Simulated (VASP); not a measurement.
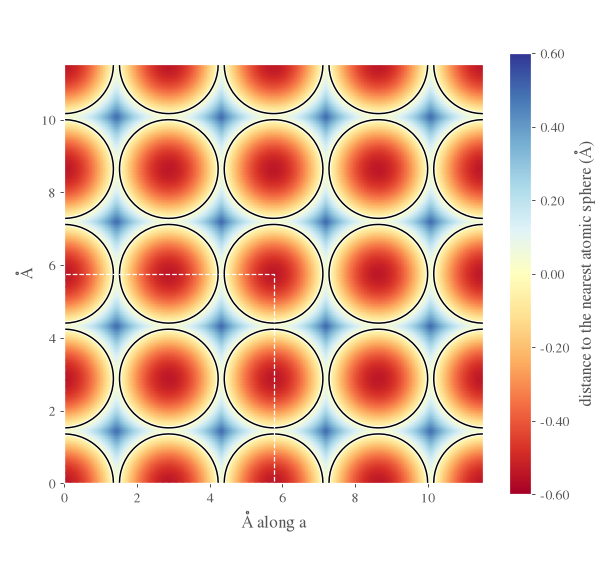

Map of the distance to the nearest atomic sphere in SmP in space group Fm-3m, computed on the section z = 0.250 (parallel to a and b; the dashed line is one cell). The black line marks the spheres' surfaces; positive values are empty space; unlabelled circles belong to atoms above or below the section.

The atoms' radii are covalent radii (Cordero): Sm 1.98 Å, P 1.07 Å.

The cell is taken from an entry of the Crystallography Open Database, as set up for an electronic-structure calculation.

```
Sm P
1.0
     5.76000    0.00000    0.00000
     0.00000    5.76000    0.00000
     0.00000    0.00000    5.76000
Sm P
4 4
Direct
  0.00000 0.00000 0.00000
  0.00000 0.50000 0.50000
  0.50000 0.00000 0.50000
  0.50000 0.50000 0.00000
  0.50000 0.00000 0.00000
  0.50000 0.50000 0.50000
  0.00000 0.00000 0.50000
  0.00000 0.50000 0.00000
```

### Where is the largest hole in this section, and how large is it?

At 0.250, 0.250, 0.250 (fractional), where the distance reaches 0.51 Å; it is enclosed by 4 Sm in a tetrahedral arrangement. It is the largest hole of the crystal.

### How much of the crystal lies outside the spheres?

About 22 % of the cell's volume, and 30 % of this section's area.

### What can pass through?

The largest sphere that fits anywhere has a diameter of 1.03 Å; the largest that can travel through the crystal, about 0.4 Å.

Cost: the PBE single point behind this (2 atoms in its input) took 4.9 min (wall time) on one MPI rank of Intel Xeon Platinum 8488C (Sapphire Rapids). The command was `mpirun -np 1 vasp_std > vasp.out`. The host was shared with other jobs.
